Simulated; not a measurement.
Single-point calculation of Ta$_{16}$O$_{32}$F (part 1 of 2)

- system: Ta$_{16}$O$_{32}$F (defect cell, 49 atoms in the cell)
- method: DFT PBE, scalar-relativistic, plane waves, PAW, spin-polarised

The structure derives from a Materials Project entry.

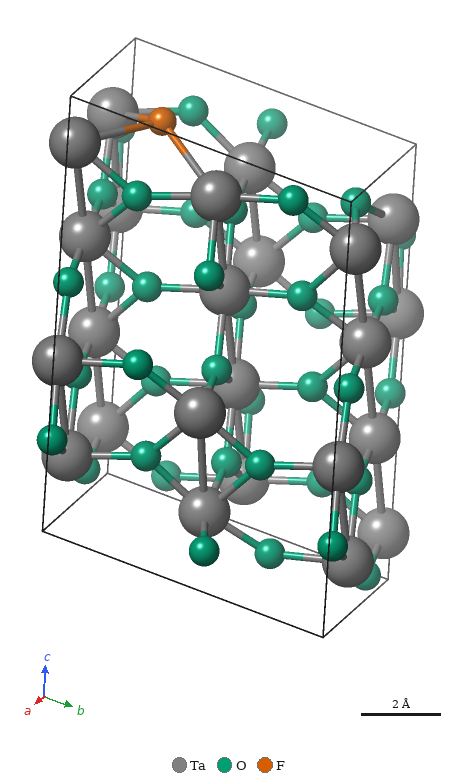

The structure as given in the input (ball-and-stick view of the cell of the calculation, seen slightly off an axis). An atom can appear more than once, as a periodic image.

### Input file
```yaml
crystal:
  lattice:
    - [5.007146, -5.007146, -2.876101]
    - [-5.007146, -5.007146, 2.876101]
    - [-5.007146, 5.007146, -8.628303]
  atoms:
    - { symbol: Ta, position: [0.877203031, -0.0005479244, 0.8763068391] }
    - { symbol: Ta, position: [0.6304683038, 0.0026663718, 0.6291988817] }
    - { symbol: Ta, position: [0.3636512993, 0.503759663, 0.8727314944] }
    - { symbol: Ta, position: [0.3780140636, 0.0024197519, 0.3757539462] }
    - { symbol: Ta, position: [0.1280742588, 0.0010939815, 0.1235831541] }
    - { symbol: Ta, position: [0.1237556999, 0.5058457418, 0.6265395186] }
    - { symbol: Ta, position: [0.8784269426, 0.495493343, 0.3768609442] }
    - { symbol: Ta, position: [0.6201893369, 0.4782083414, 0.1105230731] }
    - { symbol: Ta, position: [0.3923960615, 0.0214304848, 0.885054885] }
    - { symbol: Ta, position: [0.1260555855, 0.0019684239, 0.6282926809] }
    - { symbol: Ta, position: [0.8744850051, -0.011332451, 0.372170265] }
    - { symbol: Ta, position: [0.8702320487, 0.5021113715, 0.8750622922] }
    - { symbol: Ta, position: [0.6239206221, 0.5006971087, 0.6264174289] }
    - { symbol: Ta, position: [0.6285325353, -0.0097069553, 0.1225329806] }
    - { symbol: Ta, position: [0.381213401, 0.5033882859, 0.3784818472] }
    - { symbol: Ta, position: [0.1314985679, 0.504438724, 0.1270763681] }
    - { symbol: O, position: [0.6564955811, -0.0570546036, 0.9393192498] }
    - { symbol: O, position: [0.4110823331, 0.0075767068, 0.6979347629] }
    - { symbol: O, position: [0.1548339459, 0.5271404973, 0.9520070774] }
    - { symbol: O, position: [0.1632496813, 0.0004717212, 0.4494955917] }
    - { symbol: O, position: [0.9151622741, -0.0051156145, 0.1972362551] }
    - { symbol: O, position: [0.9087084311, 0.5029491383, 0.6976054014] }
    - { symbol: O, position: [0.6636889083, 0.4980672566, 0.4472856427] }
    - { symbol: O, position: [0.4174952498, 0.5005003956, 0.2027555327] }
    - { symbol: O, position: [0.0908598133, -0.0140462519, 0.800501884] }
    - { symbol: O, position: [0.8405699761, 0.000626404, 0.5508913417] }
    - { symbol: O, position: [0.5831615596, 0.4997941215, 0.8046096873] }
    - { symbol: O, position: [0.5941063438, -0.0027988984, 0.306296949] }
    - { symbol: O, position: [0.3466031282, -0.0053458975, 0.0548674103] }
    - { symbol: O, position: [0.3387278381, 0.5014369419, 0.5547887529] }
    - { symbol: O, position: [0.0945121685, 0.4991364969, 0.3027092141] }
    - { symbol: O, position: [0.8635820481, 0.5379690279, 0.0676435248] }
    - { symbol: O, position: [0.9540717475, 0.7882703325, 0.946399372] }
    - { symbol: O, position: [0.6994778437, 0.7864422631, 0.6927725385] }
    - { symbol: O, position: [0.3644349009, 0.2941876553, 0.9526494354] }
    - { symbol: O, position: [0.4503923109, 0.7897590477, 0.4513031842] }
    - { symbol: O, position: [0.2061184306, 0.7922094137, 0.20075889] }
    - { symbol: O, position: [0.1917346147, 0.2890944783, 0.694873345] }
    - { symbol: O, position: [0.949831656, 0.2833663613, 0.4452398117] }
    - { symbol: O, position: [0.7032096066, 0.2797645576, 0.2015164724] }
    - { symbol: O, position: [0.3006651577, 0.7224233405, 0.8034352624] }
    - { symbol: O, position: [0.0529563763, 0.7154412837, 0.5480819497] }
    - { symbol: O, position: [0.7992230909, 0.6999754238, 0.2962535887] }
    - { symbol: O, position: [0.823279522, 0.2160304563, 0.7995515904] }
    - { symbol: O, position: [0.5548648656, 0.2147086797, 0.5545227723] }
    - { symbol: O, position: [0.5469701323, 0.7000462205, 0.0590517047] }
    - { symbol: O, position: [0.3061607631, 0.2141705046, 0.3049767028] }
    - { symbol: O, position: [0.0512147656, 0.2170381359, 0.05365018] }
    - { symbol: F, position: [0.6456766541, 0.2488556399, 0.9553036608] }
magnetization:
  spin_polarized: true
basis:
  ecutwfc: 420
  fft_grid_basis: typed
kpoints:
  mp_grid: { grid: [2, 2, 2] }
hamiltonian:
  xc: pbe
  pseudopotentials: { kind: paw }
scf:
  occupations: { method: gaussian, width: 0.05 }
  n_extra_bands: 18
output:
  forces: true
  stress: false
  eigenvalues: true
  bader: false
  write_density: false
  volumetric_format: npy
  populations: true
  band_densities:
    - { e_range: [-0.25, 0.25] }
    - { e_range: [-1.2, 0.0] }
    - { e_range: [0.0, 1.2] }
  dos:
    e_range: [-30, 8]
    de: 0.02
    method: { smearing: { sigma: 0.03, scheme: gaussian } }
    projected: { site_lists: { F: [F], O: [O], Ta: [Ta] } }
checkpoint:
  read: start.run
  write: ck
  compress: false
  write_wavefunctions: false
  write_every: 100000
```

Command:
```bash
dft run input.yaml --threads 4 --pin off --max-ram 10240MiB --backend cpu --events-out ev --progress --plain --runs-dir out
```

### Output
```
Warning: checkpoint.read: spin seed differs: saved b12b5cc17046…, current 4e2197ed297b…; the loaded state replaces the seed-built initial guess (but the starting_ns of a DFT+U solve that opens without the state's occupation matrices), so the run may converge into the producing seed's basin, or, where the symmetry group that follows from this deck's starting moments and starting_ns does not hold the saved magnetisation, lose that magnetisation at its first build. Where atoms have moved since the state was saved, this difference can also decide whether moments are moved with them. A self-consistent run of this deck without the state starts from its starting moments and, under a DFT+U term, its starting_ns
scf.n_extra_bands = 18 over 204 filled bands (N_el = 407.0): the run solves 222 bands
Engine: dft, aarch64-unknown-linux-gnu
Pseudopotentials: kind: paw
Pseudopotential: Ta, paw, valence charge 13, recommended cutoff 420 eV (normal), Ta.paw
Pseudopotential: O, paw, valence charge 6, recommended cutoff 420 eV (normal), O.paw
Pseudopotential: F, paw, valence charge 7, recommended cutoff 420 eV (normal), F.paw
Functional definition: PBE
  parameter kappa = 0.804
  parameter beta = 0.06672455060314922
  exchange = pbe_x(kappa = kappa, mu = beta*pi^2/3)
  correlation = pbe_c(beta = beta)
Crystal: 49 atoms, lattice volume = 576.866 Å³
Basis set: ecut = 420 eV, 11269 PW (Γ), exchange–correlation on 108×108×150 points (8 copies of the dense FFT grid, shifted against one another)
Bands: 222, of which v1, the nominal top of the filled ones, is band 204 counted from 1 (203 counted from 0)
Symmetry: 1 space group operations
Space group: P1 (ITA 1), of the structure as read, at distance tolerance 8.3e-5 Å
k-points: 8
Non-local potential: Ta, projectors of the file, l = 0: 3, l = 1: 2, l = 2: 2, l = 3: 1
Non-local potential: O, projectors of the file, l = 0: 2, l = 1: 2, l = 2: 1
Non-local potential: F, projectors of the file, l = 0: 2, l = 1: 2, l = 2: 1
PAW form: soft (Blöchl's): semilocal exchange-correlation on the pseudo side does not see the compensation charge
PAW one-centre angular grid: Ta, 590 points (default); XC on 64 Gauss nodes
PAW one-centre angular grid: O, 110 points (default); XC on 64 Gauss nodes
PAW one-centre angular grid: F, 110 points (default); XC on 64 Gauss nodes
Initial density: read from a saved state, or passed on in memory by an earlier SCF of this step, an earlier step, the calling program or the single point that the run made first
Stability of the state it starts from, as read at its close in the collinear treatment: not read negative (Ritz values of 1 − χ₀K, real part plus size of imaginary part, from 1.0 to 1.1, by its mixing steps under no symmetry); its run was given moments
Initial wavefunctions: pseudopotential atomic-orbital guess
Functional: x = pbe(κ = 0.804, μ = 0.2195149727645171), c = pbe(β = 0.06672455060314922)
iter 1 solved again at ethr=3.28e-8 eV; its pass at ethr=3.10e-3 eV (dr2=1.34e-4 eV) is discarded
SCF iter   1: F=—  HF=-177925.804474 eV  |F-HF|=—  |Δ(HF+E_count)|=         —  Δρ=1.22e-6 (↑1.22e-6 ↓1.22e-6)  dr2=6.13e-8  dr2_m=4.34e-13  M=0.000 μB ∫|m|=0.000 μB  β_m=0.30  ethr=3.28e-8  ⟨swp⟩=4.2  Hψ=25922  notcnv=0
preconditioner: auto → Kerker (q_TF=auto, 2.574 Å⁻¹)  [metal: Δε(μ)=0.017 eV  Ē_g=9.869 eV  σ=0.050 eV  W_gap=0.18  n_scr=168 (ndim 8)  ℏωp=25.8 eV  f_vac=0.037  D(μ)=11.47/eV (n_scr^D=70)]
spin=Collinear: Kerker preconditioning applied to the charge; magnetization (m = ρ↑ − ρ↓) channel mixes plain (no charge-response kernel on spin).
SCF iter   2: F=—  HF=-177925.805563 eV  |F-HF|=—  |Δ(HF+E_count)|=   1.09e-3  Δρ=6.70e-7 (↑6.69e-7 ↓6.70e-7)  dr2=3.57e-8  dr2_m=2.02e-13  M=0.000 μB ∫|m|=0.000 μB  β_m=0.43  ethr=1.51e-11  ⟨swp⟩=7.8  Hψ=13882  notcnv=0
SCF iter   3: F=-177925.805563 eV  HF=-177925.805563 eV  |F-HF|=1.09e-8  |Δ(HF+E_count)|=  4.37e-10  Δρ=4.41e-7 (↑4.41e-7 ↓4.41e-7)  dr2=2.19e-8  dr2_m=8.26e-14  M=0.000 μB ∫|m|=0.000 μB  ethr=8.76e-12  ⟨swp⟩=1.9  Hψ=7568  notcnv=0
SCF 1 converged in 3 iterations: F = -177925.805563 eV  dr2 = 2.19e-8
  greatest PAW one-centre occupation: 0.999 electrons in one spin orbital (limit 2), on the Ta atom at site 5 (counted from 0), in its partial waves of l = 0
NSCF: frozen V_eff on 8 k-points
SCF converged after 3 iterations
Stability not told: four more passes, on both sides of the state, did not bear out a value that the check read (what they give back stands 9.1e-2 off what the trial steps together say and has a step dependence of 1.1e-4, where 9.1e-2 is allowed for the two together; they point to 9.1e-1, and to 8.2e-1 with those two taken off, where more than the noise floor of 1.3e-4 is asked); the value that it reports is 3.8e-1: no lower mode is shown, and none is ruled out
Magnetization: 0.0000 μB (203.5000 up, 203.5000 down)
Absolute magnetization: 0.0000 μB (∫|ρ↑−ρ↓|, with the PAW one-centre terms)
Spin contamination: 0.0000 ħ² per cell (⟨S²⟩ above its minimum at these occupations)
Per-site moments (μB) at R_I (Å): [(3.9096514827383364e-8, 0.845531455596829), (3.792694304397526e-8, 0.8419951116381682), (1.0195689828255786e-8, 0.8405543932838766), (-1.2353260719227264e-8, 0.8343654507428332), (-2.2925290464330566e-8, 0.8374194140501509), (8.613334321114873e-8, 0.8357757420499701), (5.68446309697513e-8, 0.8330205622955617), (-4.213540348501243e-8, 0.841590323674233), (8.834290763440222e-9, 0.852154782916114), (5.486786461186893e-8, 0.8378208760374641), (-1.0521388935899131e-8, 0.843438417401941), (3.6408446802714034e-8, 0.8367781986054109), (8.205001190478699e-8, 0.8351940235598814), (-4.7108458618864083e-8, 0.8460437081419929), (3.9698506789110186e-8, 0.8365534882003273), (-3.5563720691274146e-11, 0.8392830063714692), (-2.78249740152317e-8, 0.845531455596829), (-6.7944100932528345e-9, 0.8419951116381682), (-2.628990523654983e-9, 0.8436660934436778), (-2.5002167971047426e-9, 0.842799796895236), (8.602802162008237e-9, 0.8374194140501509), (-1.569223548917156e-8, 0.8357757420499701), (-1.1784604149419165e-8, 0.8330205622955617), (3.398753275077246e-9, 0.8478065210657458), (-4.199827473161061e-9, 0.8464320366474545), (-1.0262824853746546e-8, 0.8428932423230405), (-8.86583458496472e-9, 0.8405543932838766), (6.495331331637147e-9, 0.8343654507428332), (1.3608821181776924e-8, 0.839544818204505), (-1.689715126058736e-8, 0.8376263932776594), (-7.935179918270364e-9, 0.8479275641897676), (-2.4629082548563757e-8, 0.8392830063714692), (4.205426533918992e-9, 0.8367781986054109), (-3.165327005849493e-10, 0.8351940235598814), (-3.317098160268089e-8, 0.8445877632221886), (-6.360611730203529e-12, 0.8365534882003273), (3.7206963654117987e-9, 0.8406302998035474), (-1.538850208163893e-8, 0.8390900208561954), (-1.1535208796998255e-8, 0.8485981913272089), (-1.6008567205921563e-8, 0.8460437081419929), (-6.101723973868155e-9, 0.8599777335613792), (-1.7377970273994567e-8, 0.8378208760374641), (-2.1055778422139096e-9, 0.843438417401941), (1.580025515006391e-9, 0.8399240841133581), (1.1410433914870318e-10, 0.835410148440003), (1.0535001879594222e-8, 0.841590323674233), (3.258757056215101e-9, 0.844846250717274), (4.784933391587194e-10, 0.8398766866218879), (1.5262569778131903e-9, 0.888812058746548)]
Free energy (F): -177925.805563 eV
Harris-Foulkes:  -177925.805563 eV  (|F-HF|=1.09e-8)
Internal energy: -177925.791226 eV  (E = F + TS)
E sigma→0 (E₀):  -177925.798395 eV
Entropy (-TS):   -0.014337 eV (-0.293 meV/atom)
Fermi energy:    13.436423 eV
--- Per-component energies (eV) ---
  E_band       = -2766.281734
  E_kinetic    = 11644.200228
  E_local      = -23137.732445  (includes V_loc(G=0)·N_el)
  E_nonlocal   = 1830.303482
  E_hartree    = 8137.424713
  E_xc         = -5922.101151
  E_vxc        = -6361.205796  (∫ρ·V_xc dr)
  E_paw        = -139606.108776  (= ΣΔE_a)
  E_vpaw       = -3016.780281  (= ΣTr[D̂ρ^β])
  E_aug_tail   = 0.085050  (compensation charges beyond the density's cutoff)
  E_ewald      = -30871.862327
  E_smearing   = -0.014337  (= −TS)
  E_closure    = -0.000000  (closes the sum)
  Σ components = -177925.805563   (vs F -177925.805563, Δ=0.00e0)
--- Forces (eV/Å), atoms counted from 1 ---
  atom   1  Ta     0.02475130    -0.00572046    -0.00992084
  atom   2  Ta     0.00928588    -0.00028826     0.00396059
  atom   3  Ta    -0.01084947    -0.01035752    -0.00863952
  atom   4  Ta    -0.00485576     0.00306338    -0.02976179
  atom   5  Ta    -0.00305700    -0.00502045    -0.00473265
  atom   6  Ta     0.00603631     0.00247520     0.02770718
  atom   7  Ta     0.00090375     0.00740224     0.04454154
  atom   8  Ta    -0.01672699     0.00219481    -0.04322851
  atom   9  Ta     0.00944301     0.01633877    -0.00224827
  atom  10  Ta     0.00219783    -0.00501798    -0.00430962
  atom  11  Ta    -0.00263003    -0.00553469    -0.00372362
  atom  12  Ta    -0.00402563    -0.00926590     0.00041067
  atom  13  Ta    -0.00458093     0.00073415    -0.02321711
  atom  14  Ta     0.00509335     0.00146012    -0.01256344
  atom  15  Ta     0.00090287    -0.00082951     0.02705507
  atom  16  Ta     0.00397240    -0.00187897    -0.00794015
  atom  17  O     -0.01323794     0.00598921    -0.00261133
  atom  18  O     -0.01219118     0.01465358     0.00018158
  atom  19  O      0.00160365    -0.00002231    -0.00156558
  atom  20  O     -0.00939029     0.01052093     0.00674838
  atom  21  O     -0.01277054     0.00906059    -0.00476275
  atom  22  O     -0.00383821     0.00643579    -0.00107020
  atom  23  O      0.00348221    -0.00001128     0.00067865
  atom  24  O      0.00209444    -0.00039486     0.01546694
  atom  25  O      0.01127480    -0.01457695    -0.00748943
  atom  26  O      0.01259681    -0.00650687    -0.00709004
  atom  27  O      0.00423011    -0.00086316     0.00608764
  atom  28  O      0.00595644    -0.00791169     0.01246932
  atom  29  O     -0.00596984    -0.01058494    -0.00373376
  atom  30  O      0.00273102    -0.00148032    -0.00938640
  atom  31  O      0.01074066    -0.00109579     0.00014622
  atom  32  O     -0.00616344     0.00750978     0.01595735
  atom  33  O      0.01211289     0.01037756     0.00222479
  atom  34  O      0.00169121    -0.00812834     0.00562811
  atom  35  O      0.00156097     0.00515263     0.00342899
  atom  36  O     -0.00236502    -0.00367752    -0.00049473
  atom  37  O     -0.00286760     0.00070954     0.01108002
  atom  38  O     -0.00902961    -0.00004389    -0.01367587
  atom  39  O      0.00838845     0.00450560    -0.00003060
  atom  40  O      0.00030483     0.00000905     0.00656601
  atom  41  O     -0.00342908     0.00031864     0.00270484
  atom  42  O     -0.00529426    -0.00430487    -0.00982930
  atom  43  O     -0.00373550    -0.00543613    -0.00851740
  atom  44  O     -0.00434979    -0.00735333    -0.00200124
  atom  45  O     -0.00416458    -0.00684220     0.01329276
  atom  46  O     -0.00100032     0.00907460     0.00126379
  atom  47  O     -0.00333270    -0.00363773    -0.00387325
  atom  48  O      0.00118966     0.01393883     0.01317189
  atom  49  F      0.00731890    -0.00512989     0.00564374
  max |Σ_I F_I| component: 9.16e-6 eV/Å
--- Band table (eV; the first three rows and the last of 16) ---
```

Time and hardware: a run of the calculation behind this (49 atoms in its input, 3 SCF iterations) took 8.4 min (wall time) on 4 threads of Arm Neoverse V1, with a peak memory of 4.1 GiB. The host was shared, so the time is rough. The program was a development build.
